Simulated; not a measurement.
**NiPt3: densities and their changes**

Space group Pm-3m; the calculation finds a residual pressure of about 4 GPa at this fixed cell; spin-polarised. Net moment 1.2 μB in the 4-atom cell of the calculation; other magnetic orders weren't tried. The cell comes from a database of computed structures, not from a measurement.

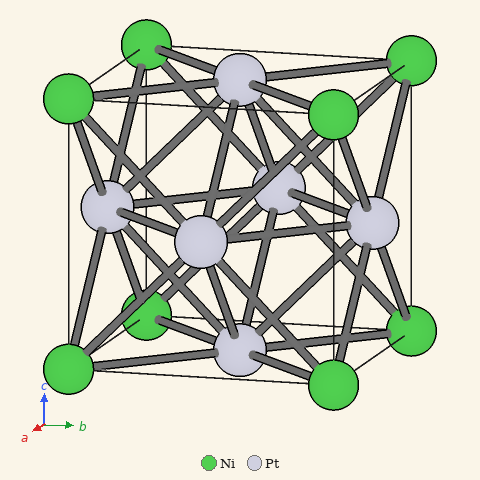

The conventional cell.

```
Ni Pt
1.0
     3.85504    0.00000    0.00000
     0.00000    3.85504    0.00000
     0.00000    0.00000    3.85504
Ni Pt
1 3
Direct
  0.00000 0.00000 0.00000
  0.00000 0.50000 0.50000
  0.50000 0.00000 0.50000
  0.50000 0.50000 0.00000
```

Computed with DFT PBE, scalar-relativistic, plane waves, PAW.

Core electrons are frozen (PAW), so the maps are meaningful between the atoms, not at the nuclei.

### 1. Bonding charge

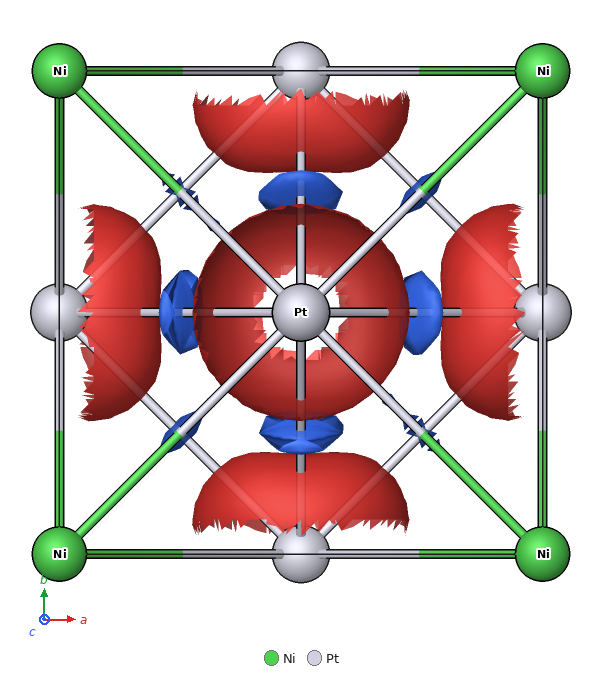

*Bonding charge density, ρ(crystal) − Σ ρ(neutral atoms): blue surfaces at +0.05 and red ones at −0.05 e/Å³, in the conventional cell seen along the c axis (the regions close to the nuclei are left out). Cores are masked to 0.8 Å (Ni) and 0.9 Å (Pt).*

Q: Where does charge go when the atoms form this crystal?

A: Ni–Pt (2.73 Å): Δρ is +0.03 e/Å³ at the midpoint.
- Pt–Pt (2.73 Å): Δρ is +0.06 e/Å³ at the midpoint.
- Over the whole cell, outside the masked cores, the largest gain, 0.06 e/Å³, lies 1.4 Å from a platinum nucleus, and the largest loss lies at the edge of the masked core of Pt.
- In all about 0.25 e an atom is rearranged against the free atoms.
- Bader charges: Ni +0.46 and Pt −0.15 e. Among metals such charges hang on how the charge between the atoms is shared out.

### 2. States by energy

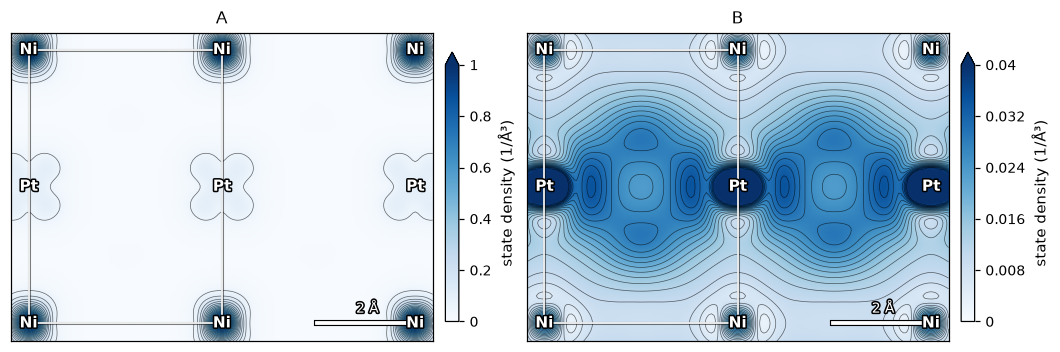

NiPt3: densities of the states in two energy windows, on the (101) plane of the conventional cell.

Q: The windows, about the Fermi level, are −10.0 to −6.6 eV and 0.0 to +1.2 eV. Which panel shows which?

A: Panel A: 0.0 to +1.2 eV, the empty states just over the Fermi level, mainly Pt 5d (60 %) and Ni 3d (30 %).
Panel B: −10.0 to −6.6 eV, the lower third of the occupied valence band, mainly Pt 6s (55 %) and Pt 5d (35 %).
The characters are Löwdin shares on a minimal set of atomic orbitals.

### 3. Moving an atom

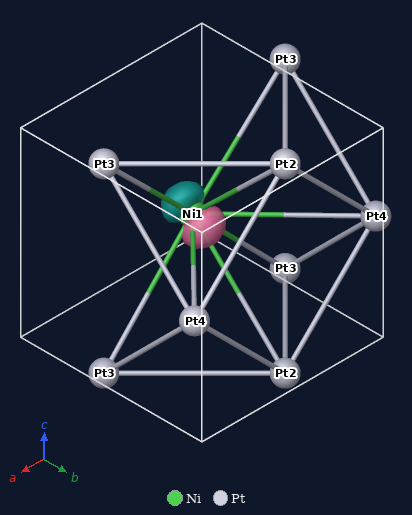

NiPt3: one atom of the 4-atom cell (and its periodic copies) was moved a little. Density after less density before, teal at +2 and pink at −2 e/Å³, seen along [111]; cell a = 3.86 Å, b = 3.86 Å, c = 3.86 Å, α = 90.00°, β = 90.00°, γ = 90.00°. The lobes lie largely inside the PAW sphere, where the density is a smoothed one.

Q: Which atom moved, and which way?

A: Ni1 moved towards the teal lobe, up and to the left in the picture. In the run the shift was 0.05 Å along [0 −2 1] in the axes of the cell drawn.

Q: What restoring force does the calculation give for this move?

A: The force on it changes by 0.34 eV/Å along the move, against it: a stiffness of about 6.8 eV/Å² for this sublattice shift.

### 4. Change of volume

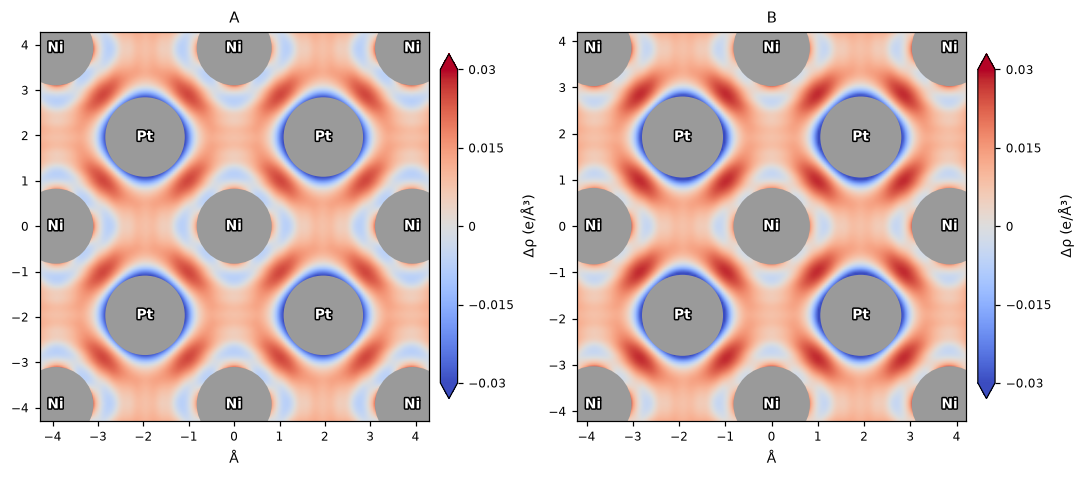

NiPt3: deformation density on the (001) plane of the conventional cell at two volumes, with the same fractional coordinates and one colour scale. Grey discs cover the cores. Panel A has 106 % of the volume of panel B.

Q: What changes between the database cell and the scaled one?

A: From B to A, Ni–Pt goes from 2.73 to 2.78 Å, and Δρ at its midpoint from +0.03 to +0.02 e/Å³.
- The pressure is 4.3 GPa in B and −8.5 GPa in A.
- The rearranged charge is 0.25 e an atom in B and 0.25 e in A.
- The net moment is 1.20 μB a cell in B and 1.38 μB in A.

### 5. Putting it together

The two pressures give a mean stiffness −ΔP/Δln V of about 218 GPa over this range, with the atoms held at their fractional positions.

Time and hardware: 4 timed runs behind this (inputs of 4 atoms) needed 14 s to 8 min of wall time each, on 2 threads of Arm Neoverse N1. Launch command: `dft run input.yaml --threads 2 --pin off --max-ram 4096MiB --backend cpu --events-out ev --progress --plain --runs-dir out`. The hosts were shared with other jobs. The program was a development build.
